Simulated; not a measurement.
## Hf2Si: a failed or faulty run and its cure

System: Hf2Si (6 atoms in the cell, total charge +0.5).
Method of run 1: DFT, LDA, plane waves, PAW, no spin polarisation.

The structure derives from a Materials Project entry. Some settings of this run were made unusual or wrong on purpose. Text and figures count atoms from 1; the logs count them from 0 in places.

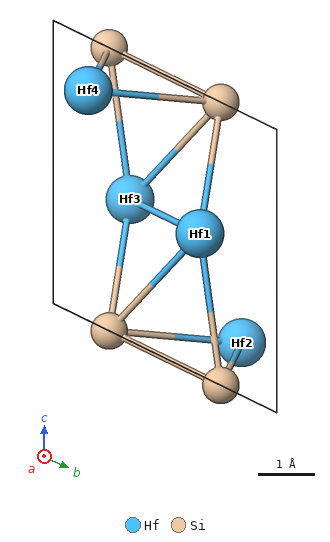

**Figure 1.** The structure (ball-and-stick view of the cell of the calculation, along the a axis; atoms are numbered from 1 in the order of the input).

The input, run 1:
```yaml
crystal:
  lattice:
    - [-3.2241849977, 3.2241849977, 2.5523722769]
    - [3.2241849977, -3.2241849977, 2.5523722769]
    - [3.2241849977, 3.2241849977, -2.5523722769]
  atoms:
    - { symbol: Hf, position: [0.8434527143, 0.6565472857, 0.5] }
    - { symbol: Hf, position: [0.3434527143, 0.8434527143, 0.1869054286] }
    - { symbol: Hf, position: [0.1565472857, 0.3434527143, 0.5] }
    - { symbol: Hf, position: [0.6565472857, 0.1565472857, 0.8130945714] }
    - { symbol: Si, position: [0.75, 0.75, 0.0] }
    - { symbol: Si, position: [0.25, 0.25, 0.0] }
basis:
  ecutwfc: 420
kpoints:
  mp_grid: { grid: [8, 8, 8] }
hamiltonian:
  xc: lda
scf:
  occupations: { method: gaussian, width: 0.15 }
  max_iter: 100
output:
  forces: true
  eigenvalues: true
  stress: true
total_charge: 0.5
```

Command:
```bash
dft run input.yaml --threads 2 --pin off --max-ram 5120MiB --backend cpu --events-out ev --progress --plain --runs-dir out
```

Hardware: 2 threads of Arm Neoverse V2, 112 GiB of memory available, shared host.

Output, shortened to warnings, some set-up lines, iterations and results (run 1):
```
Basis set: ecut = 420 eV, 2113 PW (Γ)
Symmetry: 16 space group operations
k-points: 59 of 512
Initial density: superposition of atomic densities (neutral atoms scaled as one to the charged cell's electrons: chi_scale 0, normalization atom), corrected by the library's trained network
[...]
SCF iter   1: F=—  HF=-63139.284049 eV  |F-HF|=—  |Δ(HF+E_count)|=         —  Δρ=2.81e-2  dr2=9.09e-1  ethr=1.77e-3  ⟨swp⟩=5.5  Hψ=13043  notcnv=0
SCF iter   2: F=—  HF=-63139.015945 eV  |F-HF|=—  |Δ(HF+E_count)|=   2.68e-1  Δρ=1.25e-2  dr2=2.15e-1  ethr=8.15e-4  ⟨swp⟩=2.4  Hψ=7741  notcnv=0  defer=269
SCF iter   3: F=—  HF=-63138.925439 eV  |F-HF|=—  |Δ(HF+E_count)|=   9.05e-2  Δρ=5.97e-3  dr2=5.00e-2  ethr=1.93e-4  ⟨swp⟩=2.0  Hψ=6020  notcnv=0  defer=269
SCF iter   4: F=—  HF=-63138.903248 eV  |F-HF|=—  |Δ(HF+E_count)|=   2.22e-2  Δρ=2.31e-3  dr2=3.37e-3  ethr=4.48e-5  ⟨swp⟩=2.0  Hψ=6977  notcnv=0  defer=269
SCF iter   5: F=—  HF=-63138.906759 eV  |F-HF|=—  |Δ(HF+E_count)|=   3.51e-3  Δρ=4.40e-4  dr2=2.02e-4  ethr=3.02e-6  ⟨swp⟩=2.0  Hψ=6976  notcnv=0  defer=269
SCF iter   6: F=—  HF=-63138.906805 eV  |F-HF|=—  |Δ(HF+E_count)|=   4.57e-5  Δρ=1.21e-4  dr2=2.16e-5  ethr=1.81e-7  ⟨swp⟩=3.0  Hψ=7161  notcnv=0  defer=269
SCF iter   7: F=—  HF=-63138.906779 eV  |F-HF|=—  |Δ(HF+E_count)|=   2.55e-5  Δρ=1.63e-5  dr2=4.82e-7  ethr=1.93e-8  ⟨swp⟩=2.0  Hψ=7244  notcnv=0  defer=270
SCF iter   8: F=-63138.906779 eV  HF=-63138.906779 eV  |F-HF|=1.18e-8  |Δ(HF+E_count)|=   1.29e-7  Δρ=4.26e-6  dr2=1.77e-8  ethr=8.97e-11  ⟨swp⟩=10.9  Hψ=18746  notcnv=0
SCF 1 converged in 8 iterations: F = -63138.906779 eV  dr2 = 1.77e-8
SCF converged after 8 iterations
Free energy (F): -63138.906779 eV
Harris-Foulkes:  -63138.906779 eV  (|F-HF|=1.18e-8)
Internal energy: -63138.875381 eV  (E = F + TS)
E sigma→0 (E₀):  -63138.891080 eV
Entropy (-TS):   -0.031398 eV (-5.233 meV/atom)
Fermi energy:    18.756014 eV
--- Per-component energies (eV) ---
  E_band       = 199.459165
  E_kinetic    = 1781.323004
  E_local      = -21733.466080  (includes V_loc(G=0)·N_el)
  E_nonlocal   = -4877.795063
  E_hartree    = 10269.184314
  E_xc         = -1300.835838
  E_vxc        = -1161.983271  (∫ρ·V_xc dr)
  E_paw        = -27714.720657  (= ΣΔE_a)
  E_vpaw       = 5653.014001  (= ΣTr[D̂ρ^β])
  E_aug_tail   = 0.000005  (compensation charges beyond the density's cutoff)
  E_ewald      = -19572.562698
  E_core_change = 9.997632  (= ΣΔE_core)
  E_smearing   = -0.031398  (= −TS)
  E_closure    = 0.000000  (closes the sum)
  E_deformation_potential = 13.859823  (in the stress; not in F)
  Σ components = -63138.906779   (vs F -63138.906779, Δ=0.00e0)
--- Forces (eV/Å), atoms counted from 1 ---
  atom   1  Hf    -0.01010558     0.01010558     0.00000000
  atom   2  Hf     0.01010558     0.01010558     0.00000000
  atom   3  Hf     0.01010558    -0.01010558     0.00000000
  atom   4  Hf    -0.01010558    -0.01010558     0.00000000
  atom   5  Si     0.00000000     0.00000000     0.00000000
  atom   6  Si     0.00000000     0.00000000     0.00000000
  max |Σ_I F_I| component: 7.63e-17 eV/Å
--- Stress (GPa, compression-positive) ---
        5.738553       0.000000      -0.000000
        0.000000       5.738553       0.000000
        0.000000      -0.000000       5.140006
  P = ⅓ Tr σ = 5.5390 GPa (55.390 kbar)
```

What should be changed in this input?

Answer. A setting was made wrong on purpose: a charge that the system can't hold (`total_charge`). So large a charge makes the cell unphysical, and its energy depends on the uniform background. The program still converged; that alone doesn't make its numbers results for the intended system.

A run of the same system that converges differs from this input as follows (lines with − go, lines with + come):
```diff
-  max_iter: 100
-total_charge: 0.5
```

Output, shortened to warnings, some set-up lines, iterations and results (run 2):
```
Basis set: ecut = 420 eV, 2113 PW (Γ)
Symmetry: 16 space group operations
k-points: 59 of 512
Initial density: superposition of atomic densities (neutral atoms: chi_scale 0, normalization atom), corrected by the library's trained network
[...]
SCF iter   1: F=—  HF=-63129.496990 eV  |F-HF|=—  |Δ(HF+E_count)|=         —  Δρ=6.05e-3  dr2=2.85e-2  ethr=1.77e-3  ⟨swp⟩=5.4  Hψ=13390  notcnv=0
SCF iter   2: F=—  HF=-63129.492556 eV  |F-HF|=—  |Δ(HF+E_count)|=   4.43e-3  Δρ=3.61e-3  dr2=1.25e-2  ethr=2.54e-5  ⟨swp⟩=3.0  Hψ=6929  notcnv=0
SCF iter   3: F=—  HF=-63129.491130 eV  |F-HF|=—  |Δ(HF+E_count)|=   1.43e-3  Δρ=1.12e-3  dr2=1.45e-3  ethr=1.11e-5  ⟨swp⟩=2.0  Hψ=6042  notcnv=0
SCF iter   4: F=—  HF=-63129.489634 eV  |F-HF|=—  |Δ(HF+E_count)|=   1.50e-3  Δρ=4.42e-4  dr2=1.75e-4  ethr=1.30e-6  ⟨swp⟩=2.0  Hψ=7004  notcnv=0
SCF iter   5: F=—  HF=-63129.489545 eV  |F-HF|=—  |Δ(HF+E_count)|=   8.99e-5  Δρ=8.93e-5  dr2=1.21e-5  ethr=1.56e-7  ⟨swp⟩=2.0  Hψ=6622  notcnv=0
SCF iter   6: F=—  HF=-63129.489537 eV  |F-HF|=—  |Δ(HF+E_count)|=   7.30e-6  Δρ=2.99e-5  dr2=9.84e-7  ethr=1.08e-8  ⟨swp⟩=2.0  Hψ=6932  notcnv=0
SCF iter   7: F=-63129.489537 eV  HF=-63129.489537 eV  |F-HF|=4.39e-8  |Δ(HF+E_count)|=   2.91e-7  Δρ=5.94e-6  dr2=6.93e-8  ethr=8.93e-11  ⟨swp⟩=8.3  Hψ=21154  notcnv=0
SCF 1 converged in 7 iterations: F = -63129.489537 eV  dr2 = 6.93e-8
SCF converged after 7 iterations
Free energy (F): -63129.489537 eV
Harris-Foulkes:  -63129.489537 eV  (|F-HF|=4.39e-8)
Internal energy: -63129.461732 eV  (E = F + TS)
E sigma→0 (E₀):  -63129.475634 eV
Entropy (-TS):   -0.027805 eV (-4.634 meV/atom)
Fermi energy:    18.916332 eV
--- Per-component energies (eV) ---
  E_band       = 209.785236
  E_kinetic    = 1792.266757
  E_local      = -21732.649387  (includes V_loc(G=0)·N_el)
  E_nonlocal   = -4876.438825
  E_hartree    = 10273.408880
  E_xc         = -1306.913293
  E_vxc        = -1169.844251  (∫ρ·V_xc dr)
  E_paw        = -27716.570802  (= ΣΔE_a)
  E_vpaw       = 5649.613626  (= ΣTr[D̂ρ^β])
  E_aug_tail   = 0.000005  (compensation charges beyond the density's cutoff)
  E_ewald      = -19572.562698
  E_core_change = 9.997632  (= ΣΔE_core)
  E_smearing   = -0.027805  (= −TS)
  E_closure    = -0.000000  (closes the sum)
  Σ components = -63129.489537   (vs F -63129.489537, Δ=0.00e0)
--- Forces (eV/Å), atoms counted from 1 ---
  atom   1  Hf     0.00457474    -0.00457474    -0.00000000
  atom   2  Hf    -0.00457474    -0.00457474    -0.00000000
  atom   3  Hf    -0.00457474     0.00457474    -0.00000000
  atom   4  Hf     0.00457474     0.00457474     0.00000000
  atom   5  Si    -0.00000000     0.00000000     0.00000000
  atom   6  Si    -0.00000000    -0.00000000     0.00000000
  max |Σ_I F_I| component: 1.53e-16 eV/Å
--- Stress (GPa, compression-positive) ---
       -0.015428      -0.000000       0.000000
       -0.000000      -0.015428       0.000000
        0.000000      -0.000000      -0.012696
  P = ⅓ Tr σ = -0.0145 GPa (-0.145 kbar)
```

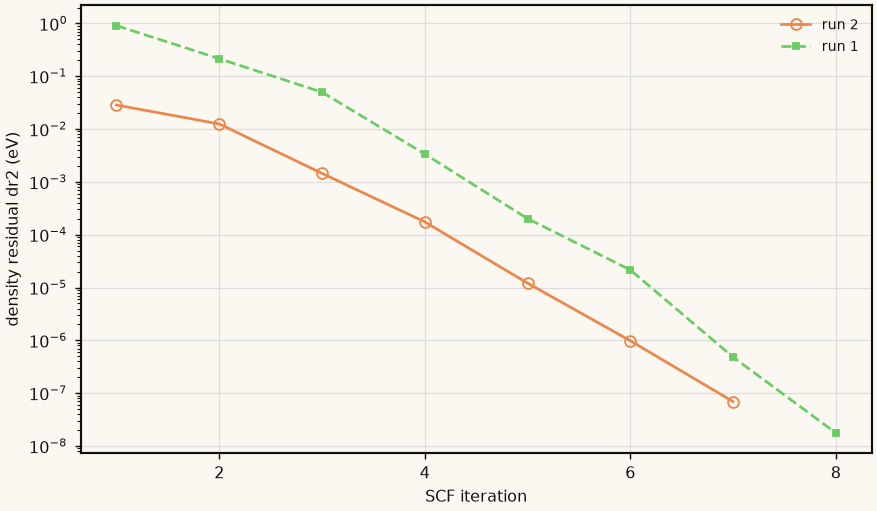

**Figure 2.** Convergence of the two runs: density residual dr2 against the SCF iteration. Run 2 takes 7 iterations in all, and run 1 takes 8.

The two runs side by side:

| quantity | run 1 | run 2 |
| --- | --- | --- |
| outcome | converged | converged |
| free energy per atom (eV) | −10523.1511 | −10521.5816 |
| energy per atom, smearing taken to zero (eV) | −10523.1485 | −10521.5793 |
| gap on the mesh (eV) | 0.00 | 0.00 |
| pressure (GPa) | 5.54 | −0.01 |
| largest force (eV/Å) | 0.014 | 0.006 |
| SCF iterations | 8 | 7 |
| irreducible k-points | 59 | 59 |
| plane waves at Γ | 2113 | 2113 |
| wall time (shared host) | 12 s | 12 s |

The total energies belong to different systems, so their difference says nothing on which is more stable or more accurate. The pressure goes from 5.54 to −0.01 GPa. A charged cell is computed with a uniform neutralising background, so its energy and pressure depend on the cell and aren't those of a real crystal. The SCF takes 7 iterations against 8.

Notes on run 2: Spin–orbit coupling is left out, which matters for Hf.
